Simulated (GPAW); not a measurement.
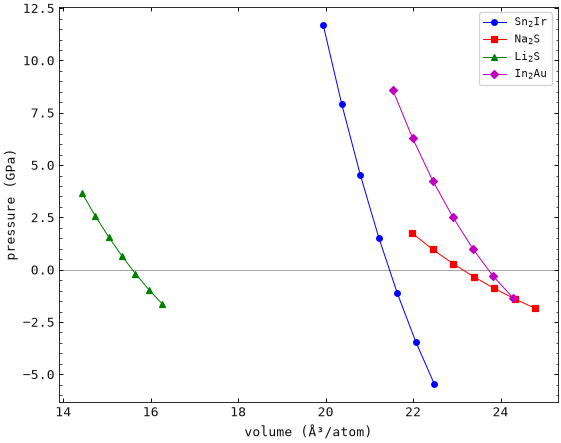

The picture above shows the pressure against volume, with one curve for each compound, for In₂Au, Li₂S, Na₂S and Sn₂Ir (all in space group Fm-3m (No. 225)).

Method: PAW DFT in plane waves, on a grid or in atomic orbitals, no spin polarisation; energies at scaled volumes of the given cell, shape and fractions fixed, counted from the fit's minimum, third-order Birch-Murnaghan fit (GPAW 26.7.0). Level: r2SCAN.

- occupations: Fermi–Dirac
- smearing width: 0.05 eV
- potentials: GPAW PAW data sets (gpaw data 1.2.1)

Settings that differ: Sn2Ir: wave cutoff 600 eV, k mesh 7×7×7; Na2S: wave cutoff 800 eV, k mesh 7×7×7; Li2S: wave cutoff 800 eV, k mesh 8×8×8; In2Au: wave cutoff 600 eV, k mesh 7×7×7.

**Order the curves by fitted equilibrium volume, smallest first.**

Li₂S 15.589, Sn₂Ir 21.468, Na₂S 23.147, In₂Au 23.747 Å³/atom.

**Order the curves by fitted bulk modulus, smallest first.**

Na₂S 30.6, Li₂S 41.3, In₂Au 63.6, Sn₂Ir 132.7 GPa.

**For Sn₂Ir: how does the pressure vary with volume?**

It falls from 11.71 GPa at volume 19.94 Å³/atom to −5.48 GPa at 22.49 Å³/atom, and changes sign near 21.46 Å³/atom.

Limits of the calculation: the fit and the printed pressures may not fully agree, or the minimum may lie near the end of the range; spin-orbit coupling left out, heavy elements (In2Au).

Cost: 4 timed runs behind this (r2SCAN equation of state; inputs of 3 atoms) took 1.9 to 11 min of wall time each, on 1 to 4 threads or MPI ranks of various AMD EPYC, Arm Neoverse and Intel Xeon processors. The hosts were shared with other jobs, which can slow a run.
